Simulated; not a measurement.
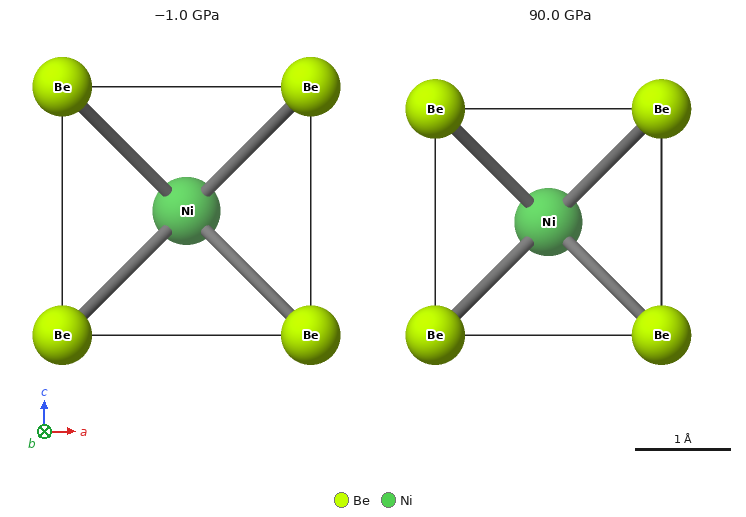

Solid BeNi (set up in Pm-3m), relaxed (cell and atoms) at several target pressures. The picture shows the first and the last member. The picture is a ball-and-stick view of the cell of the calculation, seen along the b axis.

Computed with an electronic-structure code: DFT PBE, scalar-relativistic, plane waves, PAW. (plane-wave cutoff 420 eV; k-point mesh 16 × 16 × 16 at −1.0 to 25.0, 18 × 18 × 18 at 50.0 and 90.0 GPa; occupations gaussian; smearing width 0.1 eV; no spin polarisation; cell and atoms relaxed; force threshold 0.008 eV/Å)

```json
{"pressure (GPa)": "−1.0", "volume (Å³/atom)": "8.951", "a (Å)": "2.616"}
{"pressure (GPa)": "0.0", "volume (Å³/atom)": "8.901", "a (Å)": "2.611"}
{"pressure (GPa)": "1.0", "volume (Å³/atom)": "?", "a (Å)": "?"}
{"pressure (GPa)": "4.0", "volume (Å³/atom)": "8.715", "a (Å)": "2.593"}
{"pressure (GPa)": "12.0", "volume (Å³/atom)": "8.399", "a (Å)": "2.561"}
{"pressure (GPa)": "25.0", "volume (Å³/atom)": "7.984", "a (Å)": "2.518"}
{"pressure (GPa)": "50.0", "volume (Å³/atom)": "7.396", "a (Å)": "2.455"}
{"pressure (GPa)": "90.0", "volume (Å³/atom)": "6.755", "a (Å)": "2.382"}
```

Q: One row is withheld. What does the calculation give there?

A: Murnaghan's form V = V₀(1 + B′P/B₀)^(−1/B′), with V₀ = 8.901 Å³ from the row at zero pressure, fits the other rows with B₀ = 186 GPa and B′ = 3.76 (largest miss 0.004 Å³). At 1.0 GPa it gives 8.901 × (1 + 3.76 × 1.0/186)^(−1/3.76) = 8.854 Å³ per atom. The calculation gives 8.853 Å³/atom (a = 2.606 Å). The estimate is 0.001 Å³/atom too high. From the first member to the last: Ni–Ni 2.616 → 2.382 Å, Be–Ni 2.265 → 2.063 Å.

The whole series:

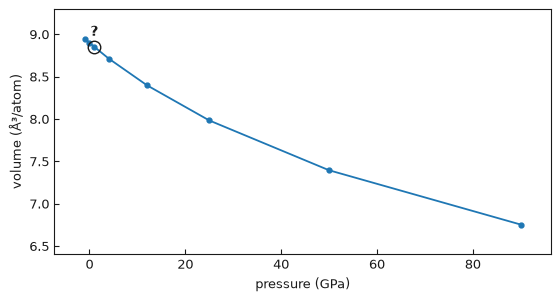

Run times: 8 of the runs behind this (inputs of 2 atoms) took 7 to 16 s of wall time each (median 13 s), on 1 to 2 threads of Arm Neoverse V1 (where recorded). Of these: PBE cell relaxation, 8.3 s on 2 threads. Some hosts were shared, so the times are rough. The program was a development build.
